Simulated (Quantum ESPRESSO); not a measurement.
Band-structure run of Ge

- system: Ge (Cmcm, 2 atoms in the cell)
- method: Kohn-Sham DFT of a periodic cell, PBEsol, spin-orbit coupling, PseudoDojo 0.4 FR PBEsol standard, no spin polarisation (Quantum ESPRESSO 7.5)

The structure derives from a Materials Project entry.

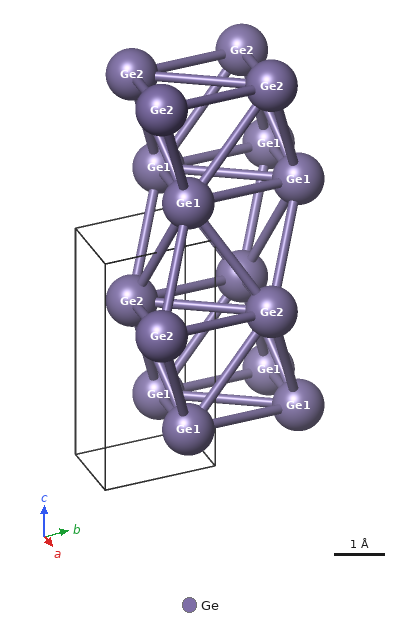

*The structure as given in the input (ball-and-stick view of the cell of the calculation, repeated 2 × 2 × 2, seen slightly off an axis; atoms are numbered from 1 in the order of the input). An atom can appear more than once, as a periodic image.*

**Key numbers**

```csv
quantity,value
outcome,converged
space group (tolerance 0.01 Å),Cmcm (63)
electrons treated,28
free energy,−4853.2769 eV
Fermi energy,12.566 eV
gap on the k-point mesh,none (metallic)
pressure,0.61 GPa
largest force (length of the vector),under 0.001 eV/Å
hardware,"2 threads of Arm Neoverse V2, 24 GiB of memory available, shared host"
wall time,4.6 min (CPU time 9.1 min)
peak memory,0.66 GiB
```

**The input**
```
&CONTROL
  calculation = 'scf'
  prefix = 'pwscf'
  outdir = './tmp'
  pseudo_dir = './pseudo'
  tprnfor = .true.
  tstress = .true.
  disk_io = 'low'
/
&SYSTEM
  ibrav = 0
  celldm(1) = 8
  nat = 2
  ntyp = 1
  ecutwfc = 78
  nbnd = 42
  occupations = 'smearing'
  smearing = 'fd'
  degauss = 0.00367493
  noncolin = .true.
  lspinorb = .true.
/
&ELECTRONS
  conv_thr = 4d-10
  electron_maxstep = 120
  mixing_beta = 0.5
/
ATOMIC_SPECIES
Ge    72.6300 Ge.upf
CELL_PARAMETERS alat
  0.3515015608998  -0.6129065926640   0.0000000000000
  0.3515015608998   0.6129065926640   0.0000000000000
  0.0000000000000   0.0000000000000   1.1167326588792
ATOMIC_POSITIONS crystal
Ge     0.3334466300    0.6665533700    0.2500000000
Ge     0.6665533700    0.3334466300    0.7500000000
K_POINTS automatic
10 10 6 0 0 0
```

**File bands.in**
```
&CONTROL
  calculation = 'bands'
  prefix = 'pwscf'
  outdir = './tmp'
  pseudo_dir = './pseudo'
  disk_io = 'low'
  verbosity = 'high'
/
&SYSTEM
  ibrav = 0
  celldm(1) = 8
  nat = 2
  ntyp = 1
  ecutwfc = 78
  nbnd = 42
  occupations = 'smearing'
  smearing = 'fd'
  degauss = 0.00367493
  noncolin = .true.
  lspinorb = .true.
/
&ELECTRONS
  conv_thr = 1d-08
  electron_maxstep = 120
  mixing_beta = 0.5
  diago_full_acc = .true.
  startingwfc = 'random'
/
ATOMIC_SPECIES
Ge    72.6300 Ge.upf
CELL_PARAMETERS alat
  0.3515015608998  -0.6129065926640   0.0000000000000
  0.3515015608998   0.6129065926640   0.0000000000000
  0.0000000000000   0.0000000000000   1.1167326588792
ATOMIC_POSITIONS crystal
Ge     0.3334466300    0.6665533700    0.2500000000
Ge     0.6665533700    0.3334466300    0.7500000000
K_POINTS crystal
60
 0.0000000000  0.0000000000  0.0000000000 1
 0.0474607699  0.0474607699  0.0000000000 1
 0.0949215398  0.0949215398  0.0000000000 1
 0.1423823097  0.1423823097  0.0000000000 1
 0.1898430797  0.1898430797  0.0000000000 1
 0.2373038496  0.2373038496  0.0000000000 1
 0.2847646195  0.2847646195  0.0000000000 1
 0.3322253894  0.3322253894  0.0000000000 1
 0.2214835929  0.3881502596  0.0000000000 1
 0.1107417965  0.4440751298  0.0000000000 1
 0.0000000000  0.5000000000  0.0000000000 1
 0.0000000000  0.5000000000  0.1666666667 1
 0.0000000000  0.5000000000  0.3333333333 1
 0.0000000000  0.5000000000  0.5000000000 1
 0.1107417965  0.4440751298  0.5000000000 1
 0.2214835929  0.3881502596  0.5000000000 1
 0.3322253894  0.3322253894  0.5000000000 1
 0.2906972157  0.2906972157  0.5000000000 1
 0.2491690420  0.2491690420  0.5000000000 1
 0.2076408684  0.2076408684  0.5000000000 1
 0.1661126947  0.1661126947  0.5000000000 1
 0.1245845210  0.1245845210  0.5000000000 1
 0.0830563473  0.0830563473  0.5000000000 1
 0.0415281737  0.0415281737  0.5000000000 1
 0.0000000000  0.0000000000  0.5000000000 1
 0.0000000000  0.0000000000  0.3333333333 1
 0.0000000000  0.0000000000  0.1666666667 1
 0.0000000000  0.0000000000  0.0000000000 1
-0.0714285714  0.0714285714  0.0000000000 1
-0.1428571429  0.1428571429  0.0000000000 1
-0.2142857143  0.2142857143  0.0000000000 1
-0.2857142857  0.2857142857  0.0000000000 1
-0.3571428571  0.3571428571  0.0000000000 1
-0.4285714286  0.4285714286  0.0000000000 1
-0.5000000000  0.5000000000  0.0000000000 1
-0.4580563473  0.5419436527  0.0000000000 1
-0.4161126947  0.5838873053  0.0000000000 1
-0.3741690420  0.6258309580  0.0000000000 1
-0.3322253894  0.6677746106  0.0000000000 1
-0.3322253894  0.6677746106  0.1250000000 1
-0.3322253894  0.6677746106  0.2500000000 1
-0.3322253894  0.6677746106  0.3750000000 1
-0.3322253894  0.6677746106  0.5000000000 1
-0.3741690420  0.6258309580  0.5000000000 1
-0.4161126947  0.5838873053  0.5000000000 1
-0.4580563473  0.5419436527  0.5000000000 1
-0.5000000000  0.5000000000  0.5000000000 1
-0.5000000000  0.5000000000  0.3750000000 1
-0.5000000000  0.5000000000  0.2500000000 1
-0.5000000000  0.5000000000  0.1250000000 1
-0.5000000000  0.5000000000  0.0000000000 1
 0.0000000000  0.0000000000  0.5000000000 1
-0.0625000000  0.0625000000  0.5000000000 1
-0.1250000000  0.1250000000  0.5000000000 1
-0.1875000000  0.1875000000  0.5000000000 1
-0.2500000000  0.2500000000  0.5000000000 1
-0.3125000000  0.3125000000  0.5000000000 1
-0.3750000000  0.3750000000  0.5000000000 1
-0.4375000000  0.4375000000  0.5000000000 1
-0.5000000000  0.5000000000  0.5000000000 1
```

Command:
```bash
OMP_NUM_THREADS=1 mpirun -n 2 pw.x -nk 2 -in pw.in > pw.out
OMP_NUM_THREADS=1 mpirun -n 2 pw.x -nk 2 -in bands.in > bands.out
```

**What the program printed**
```
This program is part of the open-source Quantum ESPRESSO suite
     for quantum simulation of materials; please cite
         "P. Giannozzi et al., J. Phys.:Condens. Matter 21 395502 (2009);
         "P. Giannozzi et al., J. Phys.:Condens. Matter 29 465901 (2017);
         "P. Giannozzi et al., J. Chem. Phys. 152 154105 (2020);
          URL
     in publications or presentations arising from this work. More details at

     Message from routine setup:
     using ibrav=0 with symmetry is DISCOURAGED, use correct ibrav instead

     K-points division:     npool     =       2
     Subspace diagonalization in iterative solution of the eigenvalue problem:
     a serial algorithm will be used

     G-vector sticks info
     --------------------
     sticks:   dense  smooth     PW     G-vecs:    dense   smooth      PW
     Sum         677     677    211                22943    22943    4127

     Using Slab Decomposition

     bravais-lattice index     =            0
     lattice parameter (alat)  =       8.0000  a.u.
     unit-cell volume          =     246.3603 (a.u.)^3
     number of atoms/cell      =            2
     number of atomic types    =            1
     number of electrons       =        28.00
     number of Kohn-Sham states=           42
     kinetic-energy cutoff     =      78.0000  Ry
     charge density cutoff     =     312.0000  Ry
     scf convergence threshold =      4.0E-10
     mixing beta               =       0.5000
     number of iterations used =            8  plain     mixing
     Exchange-correlation= PBESOL
                           (   1   4  10   8   0   0   0)
     Non magnetic calculation with spin-orbit

     celldm(1)=   8.000000  celldm(2)=   0.000000  celldm(3)=   0.000000
     celldm(4)=   0.000000  celldm(5)=   0.000000  celldm(6)=   0.000000

     crystal axes: (cart. coord. in units of alat)
               a(1) = (   0.351502  -0.612907   0.000000 )
               a(2) = (   0.351502   0.612907   0.000000 )
               a(3) = (   0.000000   0.000000   1.116733 )

     reciprocal axes: (cart. coord. in units 2 pi/alat)
               b(1) = (  1.422469 -0.815785  0.000000 )
               b(2) = (  1.422469  0.815785 -0.000000 )
               b(3) = ( -0.000000  0.000000  0.895469 )

     PseudoPot. # 1 for Ge read from file:
     Ge.upf
     Pseudo is Norm-conserving + core correction, Zval = 14.0
     Generated using ONCVPSP code by D. R. Hamann
     Using radial grid of 1560 points, 10 beta functions with:
                l(1) =   0
                l(2) =   0
                l(3) =   1
                l(4) =   1
                l(5) =   1
                l(6) =   1
                l(7) =   2
                l(8) =   2
                l(9) =   2
               l(10) =   2

     atomic species   valence    mass     pseudopotential
     Ge               14.00    72.63000     Ge( 1.00)

      8 Sym. Ops., with inversion, found ( 4 have fractional translation)

   Cartesian axes

     site n.     atom                  positions (alat units)
         1        Ge     tau(   1) = (   0.3515016   0.2041633   0.2791832  )
         2        Ge     tau(   2) = (   0.3515016  -0.2041633   0.8375495  )

     number of k points=   124  Fermi-Dirac smearing, width (Ry)=  0.0037

     Number of k-points >= 100: set verbosity='high' to print them.

     Dense  grid:    22943 G-vectors     FFT dimensions: (  32,  32,  54)

     Initial potential from superposition of free atoms

     starting charge      27.9985, renormalised to      28.0000
     Starting wfcs are   36 randomized atomic wfcs +    6 random wfcs

     Self-consistent Calculation

     iteration #  1     ecut=    78.00 Ry     beta= 0.50
     Davidson diagonalization with overlap
     ethr =  1.00E-02,  avg # of iterations =  3.5

     Threshold (ethr) on eigenvalues was too large:
     Diagonalizing with lowered threshold

     Davidson diagonalization with overlap
     ethr =  1.94E-05,  avg # of iterations =  6.4

     total energy              =    -356.70895174 Ry
     estimated scf accuracy    <       0.00544428 Ry

     iteration #  2     ecut=    78.00 Ry     beta= 0.50
     Davidson diagonalization with overlap
     ethr =  1.94E-05,  avg # of iterations =  1.1

     total energy              =    -356.70917169 Ry
     estimated scf accuracy    <       0.00059886 Ry

     iteration #  3     ecut=    78.00 Ry     beta= 0.50
     Davidson diagonalization with overlap
     ethr =  2.14E-06,  avg # of iterations =  3.4

     total energy              =    -356.70927052 Ry
     estimated scf accuracy    <       0.00004149 Ry

     iteration #  4     ecut=    78.00 Ry     beta= 0.50
     Davidson diagonalization with overlap
     ethr =  1.48E-07,  avg # of iterations =  2.0

     total energy              =    -356.70927491 Ry
     estimated scf accuracy    <       0.00000695 Ry

     iteration #  5     ecut=    78.00 Ry     beta= 0.50
     Davidson diagonalization with overlap
     ethr =  2.48E-08,  avg # of iterations =  2.0

     total energy              =    -356.70927602 Ry
     estimated scf accuracy    <       0.00000009 Ry

     iteration #  6     ecut=    78.00 Ry     beta= 0.50
     Davidson diagonalization with overlap
     ethr =  3.04E-10,  avg # of iterations =  2.8

     total energy              =    -356.70927607 Ry
     estimated scf accuracy    <       0.00000003 Ry

     iteration #  7     ecut=    78.00 Ry     beta= 0.50
     Davidson diagonalization with overlap
     ethr =  1.05E-10,  avg # of iterations =  2.0

     End of self-consistent calculation

     Number of k-points >= 100: set verbosity='high' to print the bands.

     the Fermi energy is    12.5665 ev

!    total energy              =    -356.70927607 Ry
     estimated scf accuracy    <          1.6E-10 Ry
     smearing contrib. (-TS)   =      -0.00061581 Ry
     internal energy E=F+TS    =    -356.70866026 Ry

     The total energy is F=E-TS. E is the sum of the following terms:
     one-electron contribution =    -130.22596981 Ry
     hartree contribution      =      87.36376977 Ry
     xc contribution           =     -86.33781307 Ry
     ewald contribution        =    -227.50864715 Ry

     convergence has been achieved in   7 iterations

     Forces acting on atoms (cartesian axes, Ry/au):

     atom    1 type  1   force =     0.00000000   -0.00001617    0.00000000
     atom    2 type  1   force =    -0.00000000    0.00001617    0.00000000

     Total force =     0.000023     Total SCF correction =     0.000001

     Computing stress (Cartesian axis) and pressure

          total   stress  (Ry/bohr**3)                   (kbar)     P=        6.13
  -0.00001884  -0.00000000   0.00000000           -2.77       -0.00        0.00
   0.00000000  -0.00000629   0.00000000            0.00       -0.92        0.00
   0.00000000   0.00000000   0.00015018            0.00        0.00       22.09

=------------------------------------------------------------------------------=
   JOB DONE.
=------------------------------------------------------------------------------=
```

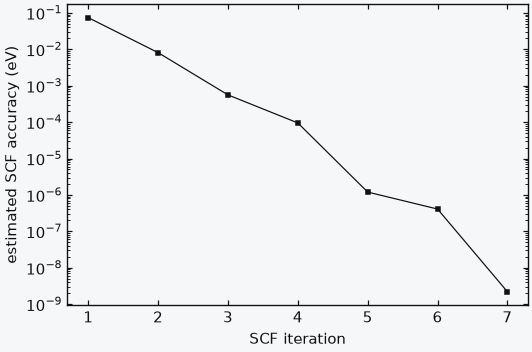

*Convergence of the self-consistent field: estimated SCF accuracy against the iteration.*

The field takes 7 iterations in all.
